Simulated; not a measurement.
System: WO₃, space group Pm-3m (No. 221).

Structure:
```xyz
4
Lattice="3.7994 0.0000 0.0000 0.0000 3.7994 0.0000 0.0000 0.0000 3.7994" Properties=species:S:1:pos:R:3 pbc="T T T"
W     0.0000    0.0000    0.0000
O     0.0000    0.0000    1.8997
O     0.0000    1.8997    0.0000
O     1.8997    0.0000    0.0000
```

Method: Born effective charges by linear response at the zone centre, in units of the proton charge, Cartesian axes of the given cell; DFT, PBEsol, plane waves, PAW. Level: PBEsol, no spin polarisation.

periodic directions 3; potentials PAW; wave cutoff 420 eV; k mesh 6×6×6.

What does the calculation give for the mean Born effective charge of each atom? The cases: W; O 1; O 2; O 3.

The largest in size is that of W, 13.26 e, and the charges add up to 0.00 e. O 1, O 2 and O 3 are equally anisotropic; for O 1: its diagonal components run from −9.74 to −1.76 e.

```tsv
atom	mean Born effective charge (e)	Born charge xx (e)	Born charge zz (e)
W	13.3	13.259	13.259
O 1	-4.4	-1.761	-9.738
O 2	-4.4	-1.761	-1.761
O 3	-4.4	-9.738	-1.761
```

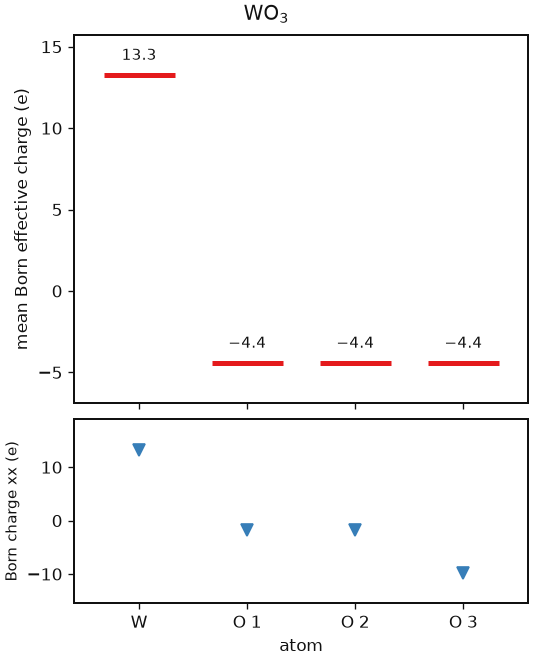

Limits of the calculation: response not fully shown to be converged on the k mesh.

Cost: the PBEsol phonon run behind this took 34 s of wall time on 2 threads of Arm Neoverse V1, with a peak memory of 0.62 GiB. Launch command: `dft run input.yaml --threads 2 --pin off --max-ram 2211MiB --backend cpu --events-out ev --progress --plain --runs-dir out`. The host was shared, and the program was a development build.
